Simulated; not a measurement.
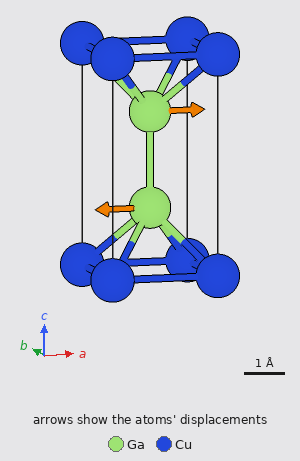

The lowest optical mode of crystalline Ga2Cu, space group P4/mmm (No. 123), at the zone centre. The orange arrows are the displacements of the atoms (eigenvector over the root of the mass), of arbitrary overall length and sign. Style: ball-and-stick. Shown: the cell of the calculation, slightly off an axis.

All numbers below come from DFT LDA, scalar-relativistic, plane waves, PAW.

Input
```yaml
crystal:
  lattice:
    - [2.772158692, 0.0, 0.0]
    - [0.0, 2.772158692, 0.0]
    - [0.0, 0.0, 5.667913398]
  atoms:
    - { symbol: Ga, position: [0.5, 0.5, 0.2831728104] }
    - { symbol: Ga, position: [0.5, 0.5, 0.7168271896] }
    - { symbol: Cu, position: [0.0, 0.0, 0.0] }
basis:
  ecutwfc: 420
kpoints:
  mp_grid: { grid: [16, 16, 8] }
hamiltonian:
  xc: lda
scf:
  occupations: { method: fermi_dirac, width: 0.15 }
output:
  eigenvalues: true
phonons:
  method: dfpt
  eigenvectors: true
```

Launched with:
```bash
dft run input.yaml --threads 1 --pin off --max-ram 3072MiB --backend cpu --events-out ev --progress --plain --runs-dir out
```

The frequencies depend somewhat on the k-mesh and the smearing.

### Is this crystal at a minimum with respect to the drawn distortion?

Yes: this softest mode has a real frequency, and so have all others here. That speaks for this wave vector alone: the rest of the zone isn't judged here. This is the E_g mode (doubly degenerate; one member of the set is drawn) at 75 cm⁻¹, the lowest optical level, Raman-active by symmetry. The Cu atoms stay at rest; atoms of one kind move against one another, with no net shift of their sublattice.

Cost: a run of the LDA phonon calculation behind this took 4.3 min (wall time) on one thread of Arm Neoverse V1, with a peak memory of 1.8 GiB. The host was shared, and the program was a development build.
